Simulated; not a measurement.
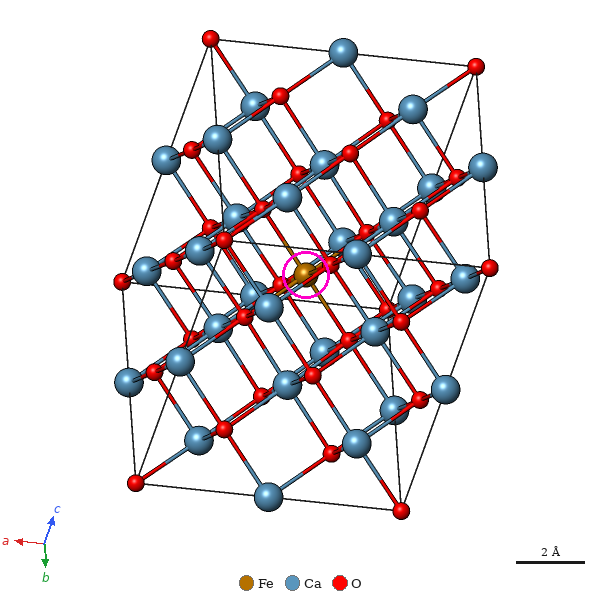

Ball-and-stick model, viewed from a general direction. The lines enclose the supercell; boundary atoms appear with their images. The host is CaO, in a cell of 32 sites, and the cell is neutral. A ring marks the defect's site.

### Identify the point defect.

Iron on a calcium site (a substitutional impurity). It is bonded to six O in an octahedral arrangement at about 2.3 Å.

The numbers come from an electronic-structure code, DFT PBE, scalar-relativistic, plane waves, PAW, using an energy cutoff of 420 eV, Brillouin-zone sampling on a 2×2×2 mesh, Gaussian smearing of 0.01 eV, collinear spins.

### Is there a net moment in the defective cell?

Yes, a net moment of 4.0 μB per cell in this solution.

The atoms were relaxed in the host's cell with the program, DFT PBE, scalar-relativistic, plane waves, PAW.

Time and hardware: the PBE relaxation behind this (32 atoms in its input) took 12 s of wall time on 4 threads of Intel Xeon Platinum 8488C (Sapphire Rapids), with a peak memory of 1.6 GiB. The machine was shared with other jobs. The program was a development build.
